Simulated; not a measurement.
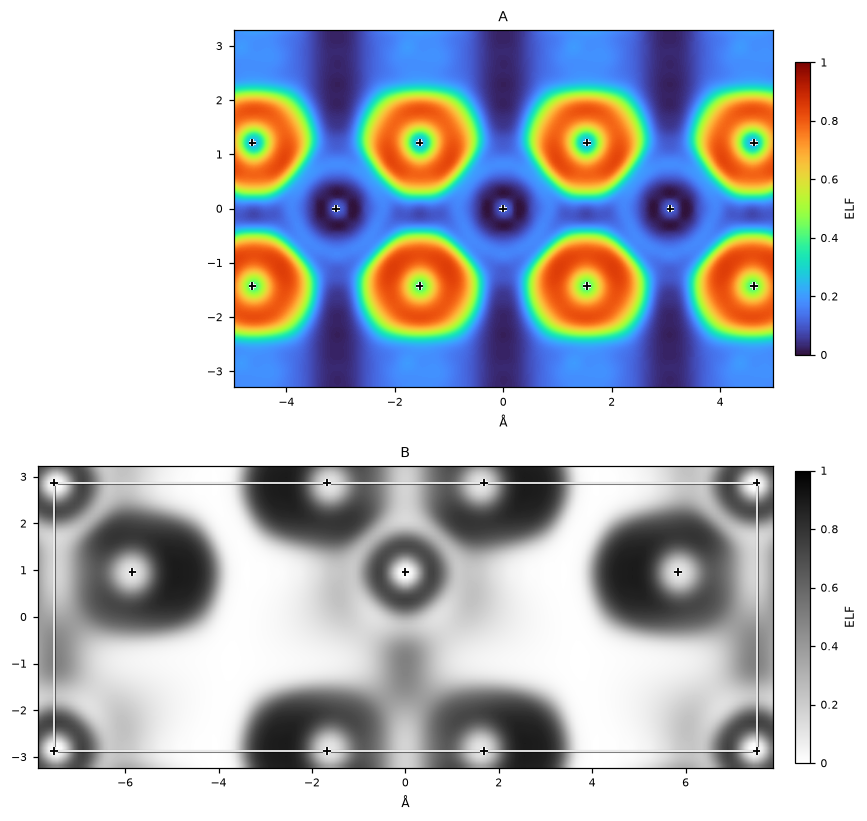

The ELF of 2 systems, each on a plane through atoms (crosses mark nuclei in the plane).

Theory: DFT PBE, scalar-relativistic, plane waves, PAW.

System 1: Ga2O3, the (100) plane of the conventional cell. Space group C2/m.

```
CELL_PARAMETERS angstrom
12.45515 0.00000 0.02309
0.00000 3.08346 0.00000
-1.40271 0.00000 5.70775
ATOMIC_POSITIONS crystal
Ga 0.08991 0.00000 0.79472
Ga 0.58991 0.50000 0.79472
Ga 0.41009 0.50000 0.20528
Ga 0.91009 0.00000 0.20528
Ga 0.15850 0.50000 0.31418
Ga 0.65850 0.00000 0.31418
Ga 0.34150 0.00000 0.68582
Ga 0.84150 0.50000 0.68582
O 0.16349 0.00000 0.10920
O 0.66349 0.50000 0.10920
O 0.33651 0.50000 0.89080
O 0.83651 0.00000 0.89080
O 0.17370 0.00000 0.56436
O 0.67370 0.50000 0.56436
O 0.32630 0.50000 0.43564
O 0.82630 0.00000 0.43564
O 0.49602 0.00000 0.25670
O 0.99602 0.50000 0.25670
O 0.00398 0.50000 0.74330
O 0.50398 0.00000 0.74330
```

System 2: WSe2, the (110) plane of the conventional cell. Space group P6₃/mmc; a cell that goes back to a database of computed crystals (as listed there, or changed since), not necessarily the ambient phase.

```
W Se
1.0
     3.32099    0.00000    0.00000
    -1.66049    2.87606    0.00000
     0.00000    0.00000   15.04384
W Se
2 4
Direct
  0.66667 0.33333 0.75000
  0.33333 0.66667 0.25000
  0.33333 0.66667 0.86154
  0.66667 0.33333 0.36154
  0.33333 0.66667 0.63846
  0.66667 0.33333 0.13846
```

> Which map belongs to which system?

Panel A is system 1, Ga2O3: the plane holds Ga and O. Ga–O (1.97 Å): the ELF peaks at about 0.85 in the valence shell of O, 0.6 Å from its nucleus, and is about 0.35 at the midpoint. Panel B is system 2, WSe2: the plane holds W and Se. W–Se (2.55 Å): the ELF is about 0.55 at the midpoint.

Of two timed runs behind this (PBE cell relaxation; inputs of 6 to 10 atoms), the shorter took 85 s of wall time and the longer 2.6 min, on 2 threads of Arm Neoverse V1 or Arm Neoverse V2. Launch command of the longer: `dft run input.yaml --threads 2 --pin off --max-ram 6144MiB --backend cpu --events-out ev --progress --plain --runs-dir out`. The hosts were shared, so the times are rough. The program was a development build.
